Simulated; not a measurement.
**Two runs on TaN**

System: TaN (2 atoms in the cell).
Method of run 1: DFT PBE, scalar-relativistic, plane waves, PAW, no spin polarisation.

The structure derives from an entry of the Crystallography Open Database. Text and figures count atoms from 1; the logs count them from 0 in places.

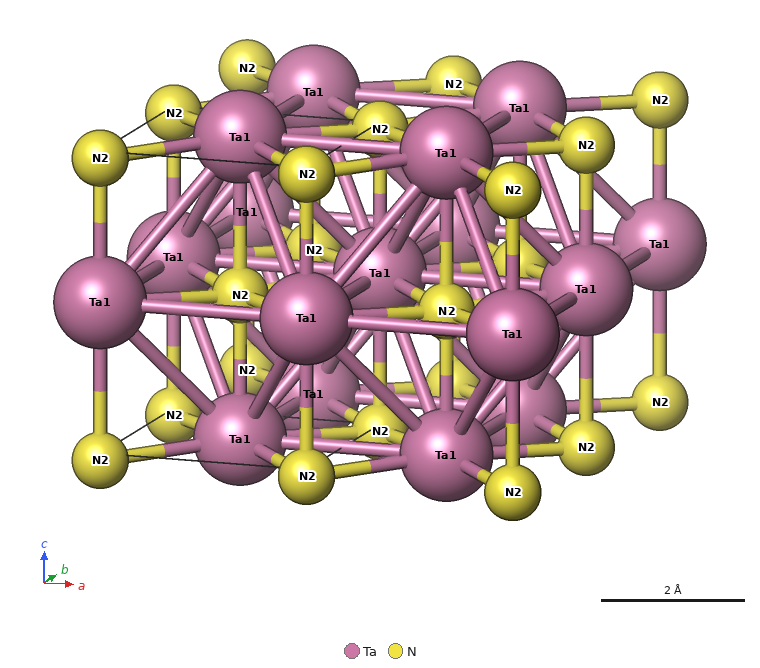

Figure 1. The structure as given in the input (ball-and-stick view of the cell 2 times as large as that of the calculation, set on its symmetry axes, repeated 2 × 2 × 1, seen slightly off an axis; atoms are numbered from 1 in the order of the input). An atom can appear more than once, as a periodic image.

The input, run 1:
```yaml
crystal:
  lattice:
    - [0.0, 2.179, 2.179]
    - [2.179, 0.0, 2.179]
    - [2.179, 2.179, 0.0]
  atoms:
    - { symbol: Ta, position: [0.5, 0.5, 0.5] }
    - { symbol: "N", position: [0.0229463056, 0.0229463056, -0.0229463056] }
basis:
  ecutwfc: 420
kpoints:
  mp_grid: { grid: [18, 18, 18] }
hamiltonian:
  xc: pbe
scf:
  occupations: { method: gaussian, width: 0.15 }
output:
  forces: true
  stress: true
  eigenvalues: true
```

Command:
```bash
dft run input.yaml --threads 1 --pin off --max-ram 2560MiB --backend cpu --events-out ev --progress --plain --runs-dir out
```

Hardware: 1 thread of Intel Xeon (Granite Rapids), 32 GiB of memory available, shared host.

Output, shortened to warnings, some set-up lines, iterations and results (run 1):
```
Basis set: ecut = 420 eV, 411 PW (Γ), exchange–correlation on 48×48×48 points (8 copies of the dense FFT grid, shifted against one another)
Symmetry: 8 space group operations
k-points: 480 of 5832 (time reversal used)
Initial density: superposition of atomic densities (neutral atoms: chi_scale 0, normalization atom), corrected by the library's trained network
[...]
SCF iter   1: F=—  HF=-10317.838281 eV  |F-HF|=—  |Δ(HF+E_count)|=         —  Δρ=3.15e-3  dr2=1.62e-3  ethr=1.77e-3  ⟨swp⟩=5.4  Hψ=31096  notcnv=0
SCF iter   2: F=—  HF=-10317.838828 eV  |F-HF|=—  |Δ(HF+E_count)|=   5.47e-4  Δρ=1.90e-3  dr2=6.85e-4  ethr=8.99e-6  ⟨swp⟩=2.1  Hψ=12279  notcnv=0
SCF iter   3: F=—  HF=-10317.838836 eV  |F-HF|=—  |Δ(HF+E_count)|=   8.23e-6  Δρ=5.27e-4  dr2=3.09e-5  ethr=3.81e-6  ⟨swp⟩=2.4  Hψ=9307  notcnv=0
SCF iter   4: F=—  HF=-10317.838821 eV  |F-HF|=—  |Δ(HF+E_count)|=   1.45e-5  Δρ=1.91e-4  dr2=2.73e-6  ethr=1.72e-7  ⟨swp⟩=2.2  Hψ=10104  notcnv=0
SCF iter   5: F=—  HF=-10317.838821 eV  |F-HF|=—  |Δ(HF+E_count)|=   7.86e-7  Δρ=4.61e-5  dr2=2.22e-7  ethr=1.52e-8  ⟨swp⟩=2.1  Hψ=10351  notcnv=0
SCF iter   6: F=-10317.838821 eV  HF=-10317.838821 eV  |F-HF|=2.01e-8  |Δ(HF+E_count)|=   8.64e-8  Δρ=1.75e-5  dr2=2.74e-8  ethr=5.56e-10  ⟨swp⟩=4.4  Hψ=22213  notcnv=0
SCF 1 converged in 6 iterations: F = -10317.838821 eV  dr2 = 2.74e-8
SCF converged after 6 iterations
Free energy (F): -10317.838821 eV
Harris-Foulkes:  -10317.838821 eV  (|F-HF|=2.01e-8)
Internal energy: -10317.829967 eV  (E = F + TS)
E sigma→0 (E₀):  -10317.834394 eV
Entropy (-TS):   -0.008853 eV (-4.427 meV/atom)
Fermi energy:    22.338748 eV
--- Per-component energies (eV) ---
  E_band       = -33.617729
  E_kinetic    = 503.820574
  E_local      = -566.856835  (includes V_loc(G=0)·N_el)
  E_nonlocal   = 60.583195
  E_hartree    = 192.910549
  E_xc         = -280.933954
  E_vxc        = -283.720391  (∫ρ·V_xc dr)
  E_paw        = -8524.786937  (= ΣΔE_a)
  E_vpaw       = -133.262839  (= ΣTr[D̂ρ^β])
  E_aug_tail   = 0.000240  (compensation charges beyond the density's cutoff)
  E_ewald      = -1702.566799
  E_smearing   = -0.008853  (= −TS)
  E_closure    = 0.000000  (closes the sum)
  Σ components = -10317.838821   (vs F -10317.838821, Δ=0.00e0)
--- Forces (eV/Å), atoms counted from 1 ---
  atom   1  Ta     0.00000000     0.00000000     0.97844957
  atom   2  N      0.00000000     0.00000000    -0.97846035
  max |Σ_I F_I| component: 1.08e-5 eV/Å
--- Stress (GPa, compression-positive) ---
       14.571144       0.000000       0.000000
        0.000000      14.571144       0.000000
        0.000000       0.000000      20.009263
  P = ⅓ Tr σ = 16.3839 GPa (163.839 kbar)
```

Run 2 used a changed input.

The two runs side by side:

| quantity | run 1 | run 2 |
| --- | --- | --- |
| outcome | converged | converged |
| free energy per atom (eV) | −5158.9194 | −5158.9299 |
| energy per atom, smearing taken to zero (eV) | −5158.9172 | −5158.9276 |
| gap on the mesh (eV) | 0.00 | 0.00 |
| pressure (GPa) | 16.38 | 15.58 |
| largest force (eV/Å) | 0.978 | 0.709 |
| SCF iterations | 6 | 6 |
| irreducible k-points | 480 | 480 |
| plane waves at Γ | 411 | 411 |
| wall time (shared host) | 5.2 s | 7.9 s |

What was changed in the input?

The change (lines with − go, lines with + come):
```diff
-    - { symbol: "N", position: [0.0229463056, 0.0229463056, -0.0229463056] }
+    - { symbol: "N", position: [-0.0172097292, -0.0172097292, 0.0172097292] }
```

With the same functional and potentials, run 2 lies 10.5 meV per atom lower. The pressure goes from 16.38 to 15.58 GPa. The largest force goes from 0.978 to 0.709 eV/Å. The number of SCF iterations is the same. On the same kind of shared host run 2 took about 1.5 times as long.

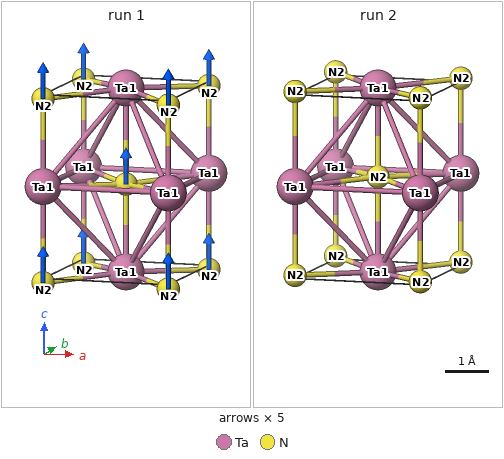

Figure 2. The two input geometries at one scale (ball-and-stick view of the cell 2 times as large as that of the calculation, set on its symmetry axes, seen slightly off an axis). The blue arrows on the first give the shifts of the atoms relative to the cell, magnified 5 times. The largest move is that of N2, 0.17 Å. Ta stays in place. The cell doesn't change. Among the contacts that change: Ta1–N2 2.079 → 2.254 Å.

Output, shortened to warnings, some set-up lines, iterations and results (run 2):
```
Basis set: ecut = 420 eV, 411 PW (Γ), exchange–correlation on 48×48×48 points (8 copies of the dense FFT grid, shifted against one another)
Symmetry: 8 space group operations
k-points: 480 of 5832 (time reversal used)
Initial density: superposition of atomic densities (neutral atoms: chi_scale 0, normalization atom), corrected by the library's trained network
[...]
SCF iter   1: F=—  HF=-10317.860245 eV  |F-HF|=—  |Δ(HF+E_count)|=         —  Δρ=2.80e-3  dr2=1.33e-3  ethr=1.77e-3  ⟨swp⟩=5.3  Hψ=72842  notcnv=0  defer=141
SCF iter   2: F=—  HF=-10317.859860 eV  |F-HF|=—  |Δ(HF+E_count)|=   3.85e-4  Δρ=1.73e-3  dr2=5.79e-4  ethr=7.39e-6  ⟨swp⟩=1.3  Hψ=12349  notcnv=0  defer=141
SCF iter   3: F=—  HF=-10317.859873 eV  |F-HF|=—  |Δ(HF+E_count)|=   1.31e-5  Δρ=3.47e-4  dr2=1.95e-5  ethr=3.22e-6  ⟨swp⟩=2.2  Hψ=9240  notcnv=0  defer=141
SCF iter   4: F=—  HF=-10317.859866 eV  |F-HF|=—  |Δ(HF+E_count)|=   6.81e-6  Δρ=1.12e-4  dr2=1.57e-6  ethr=1.08e-7  ⟨swp⟩=2.0  Hψ=8978  notcnv=0  defer=141
SCF iter   5: F=-10317.859866 eV  HF=-10317.859867 eV  |F-HF|=6.29e-8  |Δ(HF+E_count)|=   2.56e-7  Δρ=2.31e-5  dr2=8.82e-8  ethr=8.73e-9  ⟨swp⟩=2.6  Hψ=10474  notcnv=0  …
SCF iter   6: F=-10317.859867 eV  HF=-10317.859867 eV  |F-HF|=3.37e-9  |Δ(HF+E_count)|=   2.62e-8  Δρ=6.46e-6  dr2=5.06e-9  ethr=4.90e-10  ⟨swp⟩=5.8  Hψ=35116  notcnv=0
SCF 1 converged in 6 iterations: F = -10317.859867 eV  dr2 = 5.06e-9
SCF converged after 6 iterations
Free energy (F): -10317.859867 eV
Harris-Foulkes:  -10317.859867 eV  (|F-HF|=3.37e-9)
Internal energy: -10317.850693 eV  (E = F + TS)
E sigma→0 (E₀):  -10317.855280 eV
Entropy (-TS):   -0.009174 eV (-4.587 meV/atom)
Fermi energy:    22.348459 eV
--- Per-component energies (eV) ---
  E_band       = -33.621368
  E_kinetic    = 503.699653
  E_local      = -565.913328  (includes V_loc(G=0)·N_el)
  E_nonlocal   = 60.521429
  E_hartree    = 192.493617
  E_xc         = -280.910173
  E_vxc        = -283.690205  (∫ρ·V_xc dr)
  E_paw        = -8524.756500  (= ΣΔE_a)
  E_vpaw       = -133.226563  (= ΣTr[D̂ρ^β])
  E_aug_tail   = 0.000243  (compensation charges beyond the density's cutoff)
  E_ewald      = -1702.985633
  E_smearing   = -0.009174  (= −TS)
  E_closure    = 0.000000  (closes the sum)
  Σ components = -10317.859867   (vs F -10317.859867, Δ=0.00e0)
--- Forces (eV/Å), atoms counted from 1 ---
  atom   1  Ta    -0.00000000     0.00000000    -0.70914863
  atom   2  N      0.00000000     0.00000000     0.70915324
  max |Σ_I F_I| component: 4.61e-6 eV/Å
--- Stress (GPa, compression-positive) ---
       14.557608       0.000000       0.000000
        0.000000      14.557608       0.000000
        0.000000       0.000000      17.636807
  P = ⅓ Tr σ = 15.5840 GPa (155.840 kbar)
```

For both runs: Spin–orbit coupling is left out, which matters for Ta. For run 1: The cell is under a pressure of 16.4 GPa at this level, so it is not at its volume of zero pressure. For run 2: The cell is under a pressure of 15.6 GPa at this level, so it is not at its volume of zero pressure.
